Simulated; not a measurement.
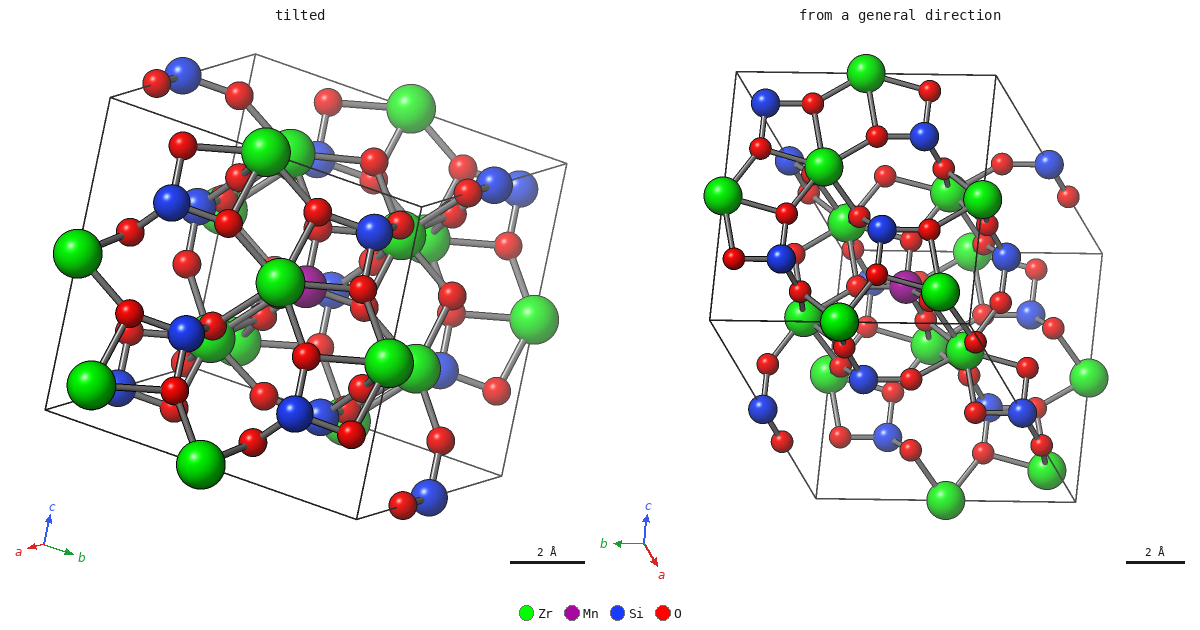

Structure drawing (ball-and-stick), viewed slightly off an axis and from a general direction. The outline marks the supercell. The host is ZrSiO4, in a cell of 48 sites, and the cell carries a charge of +1.

How does this supercell depart from the perfect host?

Answer. Manganese on a silicon site (a substitutional impurity). It is bonded to four O in a distorted tetrahedral arrangement at about 1.7 Å. Some metal-metal contacts may not be counted.

Method used: unnamed code, DFT PBE, scalar-relativistic, plane waves, PAW. It ran with E_cut = 420 eV, a 2×2×2 mesh of k-points, Gaussian smearing of 0.01 eV, collinear spins.

Is the defect spin-polarised?

Answer. Yes, a net moment of 2.0 μB per cell in this solution.

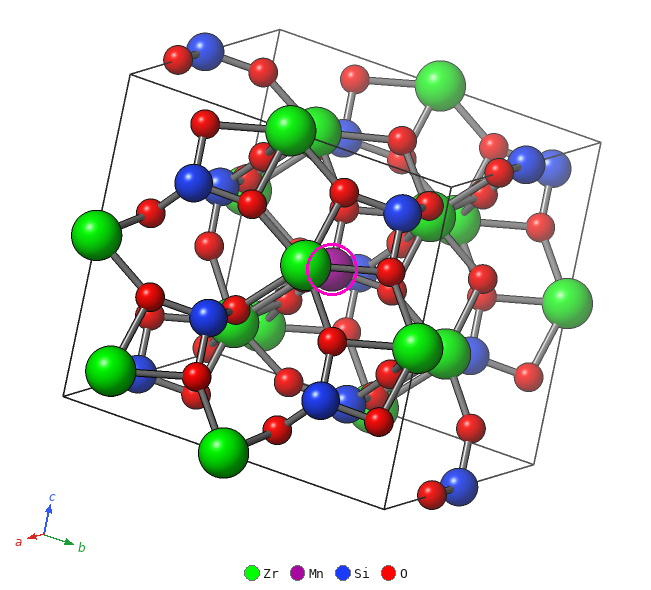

The same cell with a ring at the defect's site.

The atoms were relaxed in the host's cell with the program, DFT PBE, scalar-relativistic, plane waves, PAW.

Run time: the PBE relaxation behind this (48 atoms in its input) needed 74 s on 4 threads of Intel Xeon Platinum 8488C (Sapphire Rapids), with a peak memory of 2.7 GiB. The machine was shared, and the program was a development build.
